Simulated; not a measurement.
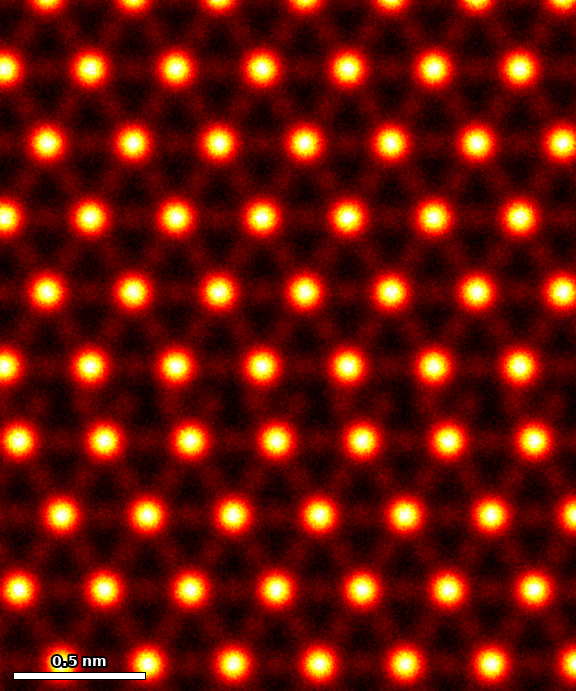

Integrated-DPC-like image of BaTiO₃ (Pm-3m, No. 221) along [111]. Simulated as the projected potential of neutral atoms (B = 0.5 Å²) blurred by a 0.76 Å probe, the thin-sample limit of integrated differential phase contrast. Shot noise was added.

One planar defect was built into the perfect crystal by geometry alone, without relaxation. Host structure: the geometry relaxed with the program, DFT, PAW plane waves, pbe.

### Find the planar defect and say what kind it is.

A planar fault (a stacking fault or antiphase boundary) runs horizontally about 15 Å below the top edge. The part above it is shifted along the boundary by 1/3 of the 3.28 Å repeat of the rows (1.1 Å to the right, the same as 2.2 Å to the left); both parts keep the same orientation.

The run behind this (5 atoms in its input) needed 27 s of wall time on 2 threads of Arm Neoverse V2. The host was shared, and the program was a development build.
